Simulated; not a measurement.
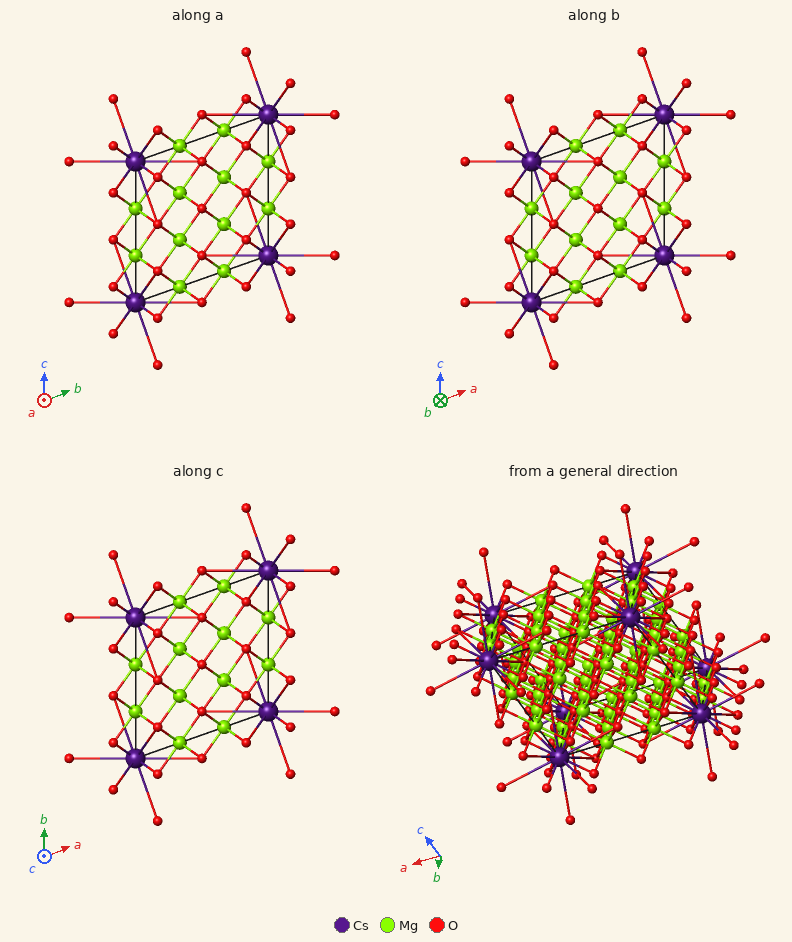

Ball-and-stick model, viewed along the a axis, along the b axis, along the c axis and from a general direction. The lines enclose the simulation cell; boundary atoms appear with their images. Some atoms of the next cells are drawn as well.

The bonds drawn are Cs–O up to 4.03 Å, Mg–O up to 2.66 Å (cut-off distances).

The composition is CsMg26O27.

**To which atoms is each Mg bonded?**

Each Mg has six O in an octahedral arrangement.

**How far does the bonding extend?**

The bonds build a three-dimensional framework.

Origin of the cell: a structure as deposited in the Crystallography Open Database, repeated into a supercell with a point defect put in. Earlier steps of the study may have refined or changed the cell and positions. The program was used for an electronic-structure calculation on it.

At this level of theory the cell isn't at rest (compressed, at 17 GPa and force components up to 9.4 eV/Å), so its distances can differ from those at equilibrium, the more so the softer the solid.

Timing: the run behind this (54 atoms in its input) took 69 s of wall time on one thread of Arm Neoverse V2, with a peak memory of 1.3 GiB. Command: `dft run input.yaml --threads 1 --pin off --max-ram 3072MiB --backend cpu --events-out ev --progress --plain --runs-dir out`. The host was shared, and the program was a development build.
